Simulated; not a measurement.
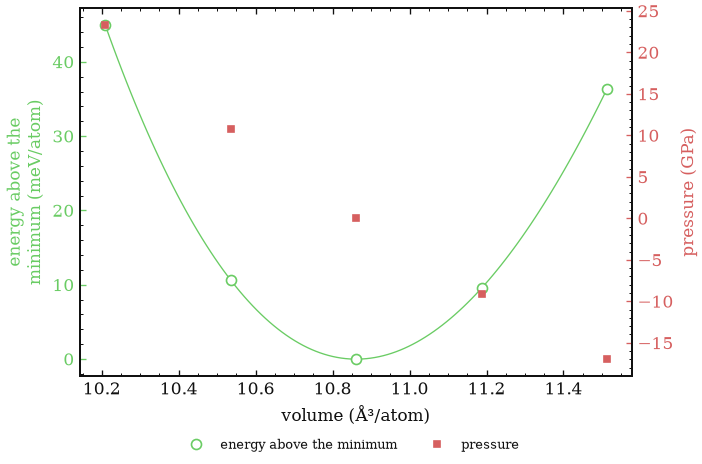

Energy above the minimum and pressure against volume for NbN, space group P-6m2 (No. 187).

A third-order Birch–Murnaghan fit gives V0 = 10.86 Å³/atom, B0 = 330 GPa and B′ = 4.3. The energy above the minimum is 44.9 meV/atom at volume 10.209 Å³/atom and 36.3 meV/atom at 11.512 Å³/atom; the lowest computed point is at volume 10.861 Å³/atom (0.0 meV/atom), and no other minimum shows. The pressure falls from 23.28 GPa at volume 10.209 Å³/atom to −16.97 GPa at 11.512 Å³/atom, and changes sign near 10.86 Å³/atom. The solid is metallic at every point.

Method: third-order Birch-Murnaghan fit to density functional energies at scaled volumes of the given relaxed cell, shape and atoms relaxed at each volume (as far as symmetry leaves them free); energies count from the fitted minimum; plane waves with PAW datasets, Γ-centred k mesh. Level: r2SCAN, no spin polarisation.

```tsv
setting	value
wave cutoff	500 eV
k mesh	18×18×14
occupations	Gaussian
smearing width	0.1 eV
```

Cell as given: a = 2.953 Å, b = 2.953 Å, c = 2.876 Å, α = 90.00°, β = 90.00°, γ = 120.00°; 2 atoms.

Wall time of the runs with 2 atoms in the input, where recorded: r2SCAN cell relaxation, 53 s; r2SCAN fixed-volume relaxation (4 runs), 58 to 66 s each. They ran on one thread of Intel Xeon Platinum 8488C (Sapphire Rapids). Each time covers all that its run computed. The hosts were shared with other jobs. The program was a development build.
